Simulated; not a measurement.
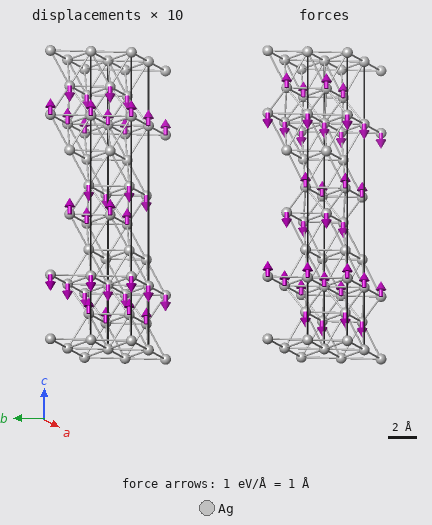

Left: a symmetric starting cell of Ag, with purple arrows for the displacements applied to it (without the part that the change of the cell carries along). Right: the displaced structure with the computed forces. Besides, the cell is strained by −0.1 % along c and −1.6 % across it (volume −3.2 %). Style: ball-and-stick. Shown: the conventional cell (3 times the calculation's cell), repeated 2 × 2 × 1 with one cell outlined, from a free direction. Lengths and directions refer to the drawn axes.

Method: DFT PBEsol, scalar-relativistic, plane waves, PAW. Settings: plane-wave cutoff 420 eV; k-point mesh 18 × 18 × 18; occupations gaussian; smearing width 0.1 eV; no spin polarisation.

Q: How do the forces relate to the distortion?

A: Atoms are displaced by 0.12 Å relative to the cell. No relaxation follows. The starting cell wasn't computed here and needn't be at equilibrium, so the pressure needn't be due to the change alone. The pressure is −2.8 GPa (not all of it need come from the change, since the unchanged cell can be under pressure at this level too). The principal stresses (compression positive) are −2.6 GPa along c and −2.9 GPa across it. The largest forces, 1.2 eV/Å, act on 2 Ag atoms of the calculation's cell. The forces point straight back along the displacements (cosine −1.00). Some distances before and after: Ag–Ag 2.944 → 2.730 to 3.026 Å. The space group stays R-3m (No. 166).

Cost: the PBEsol single point behind this (3 atoms in its input) took 37 s on one thread (processor not recorded). The program was a development build.
